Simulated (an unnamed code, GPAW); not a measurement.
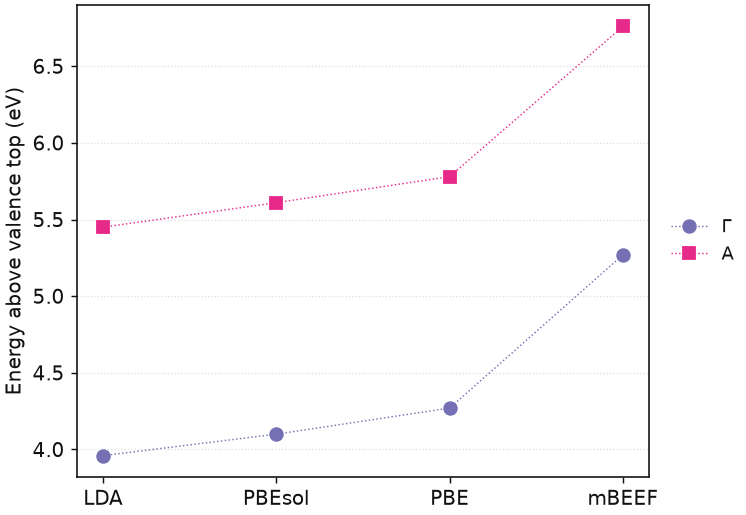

Lowest conduction level at each named k point, counted from the valence-band top at Γ, by several methods on one cell of CaH$_{2}$O$_{2}$, space group P-3m1, 5 atoms in the cell; a = 3.589 Å, c = 4.911 Å (hexagonal axes). All runs are without spin-orbit coupling and carry no moments.

```csv
method,program,Γ (eV),A (eV)
LDA,unnamed code,3.96,5.45
PBEsol,unnamed code,4.10,5.61
PBE,unnamed code,4.27,5.78
mBEEF,GPAW,5.27,6.76
```

One method is left out: HSE06. Predict its row. It was run as: HSE06, unnamed-code PAW, 6×6×4 k mesh, 420 eV cutoff, Fermi-Dirac smearing of 0.05 eV (unnamed code).

Exact exchange opens the gap over the semilocal values shown, the highest of which is 5.27 eV (mBEEF) at Γ. HSE06 gives 5.99 eV at Γ and 7.57 eV at A, which is +1.72 eV from PBE at Γ.

Does HSE06 shift these levels rigidly from PBE?

The shifts are +1.72 eV at Γ and +1.79 eV at A, and at points that aren't plotted +1.96 eV (K) and +2.19 eV (H): over the named points that both runs hold, a spread of 0.47 eV on a mean of 1.92 eV, so one shift describes them only roughly.

How do the methods rank at Γ?

From low to high: LDA 3.96, PBEsol 4.10, PBE 4.27, mBEEF 5.27, HSE06 5.99 eV.

Settings. LDA: unnamed-code PAW, 9×9×6 k mesh, 420 eV cutoff, Fermi-Dirac smearing of 0.05 eV (unnamed code). PBEsol: unnamed-code PAW, 9×9×6 k mesh, 420 eV cutoff, Gaussian smearing of 0.1 eV (unnamed code). PBE: unnamed-code PAW, 9×9×6 k mesh, 420 eV cutoff, Fermi-Dirac smearing of 0.05 eV (unnamed code). mBEEF: GPAW PAW data sets (gpaw-data 1.2.1), 5×5×4 k mesh, 800 eV cutoff, Fermi-Dirac smearing of 0.05 eV (GPAW).

These are five of the 10 methods that were run on this cell. The runs come from different programs and meshes, which adds differences of its own. LDA, PBEsol, mBEEF and HSE06: the PAW data sets were made with another functional. LDA, GGA and most meta-GGA functionals understate gaps. LDA and PBEsol: forces of over 1 eV/Å show positions far from the minimum, so gaps and moduli don't describe the material at rest. mBEEF: the k mesh is coarse.

Run times (inputs of 5 atoms): PBEsol single point in the unnamed code, 1.5 s on 2 threads; PBE single point in the unnamed code, 2.3 s on 2 threads; HSE06 band structure in the unnamed code, 32 s on one NVIDIA H100 GPU, with 2 threads. The hosts were shared, and the unnamed code was a development build.
